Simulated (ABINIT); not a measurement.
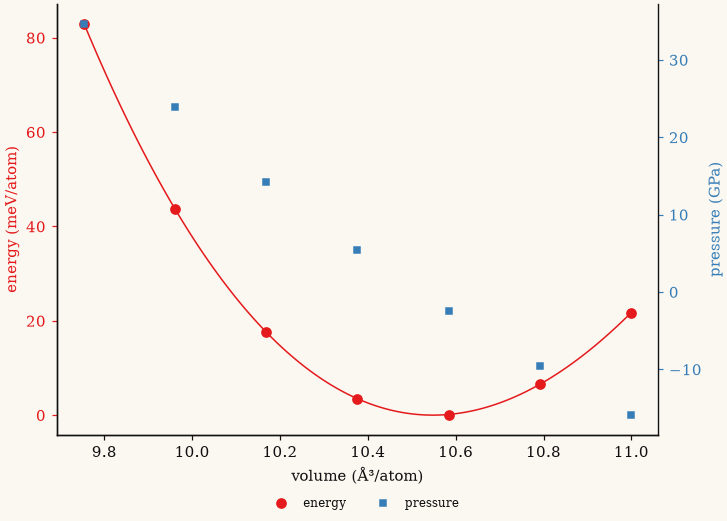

The plot gives the computed energy and pressure against volume for WC, space group P-6m2 (No. 187).

Cell as given: a = 2.906 Å, b = 2.907 Å, c = 2.837 Å, α = 90.00°, β = 90.00°, γ = 120.00°; 2 atoms.

Computed with ABINIT 10.8.3: plane-wave DFT, no spin polarisation; energies at scaled volumes of the given cell, shape and fractions fixed, counted from the fit's minimum, third-order Birch-Murnaghan fit. Level: PBE.

k mesh 10×10×9; occupations Fermi–Dirac; smearing width 0.05 eV; potentials JTH PAW PBE v2.0; wave cutoff 435.4 eV; program settings ecut fine grid 870.764 eV.

Tabulate the plotted points.

```json
{"volume (Å³/atom)": "9.75", "energy (meV/atom)": "83.00", "pressure (GPa)": "34.70"}
{"volume (Å³/atom)": "9.96", "energy (meV/atom)": "43.62", "pressure (GPa)": "23.92"}
{"volume (Å³/atom)": "10.17", "energy (meV/atom)": "17.64", "pressure (GPa)": "14.22"}
{"volume (Å³/atom)": "10.38", "energy (meV/atom)": "3.46", "pressure (GPa)": "5.46"}
{"volume (Å³/atom)": "10.58", "energy (meV/atom)": "0.13", "pressure (GPa)": "-2.42"}
{"volume (Å³/atom)": "10.79", "energy (meV/atom)": "6.54", "pressure (GPa)": "-9.52"}
{"volume (Å³/atom)": "11.00", "energy (meV/atom)": "21.66", "pressure (GPa)": "-15.92"}
```

Limits of the calculation: pressures at fixed basis lie under the slope of the energies; the atomic fractions, and in a volume scan the shape, are frozen while scaling, which makes layered, chain and framework solids too stiff.

Cost: the PBE equation of state behind this (2 atoms in its input) took 61 s of wall time on one thread of Arm Neoverse V2. Command: `abinit run.abi > log 2>&1`. The host was shared, so the time is rough.
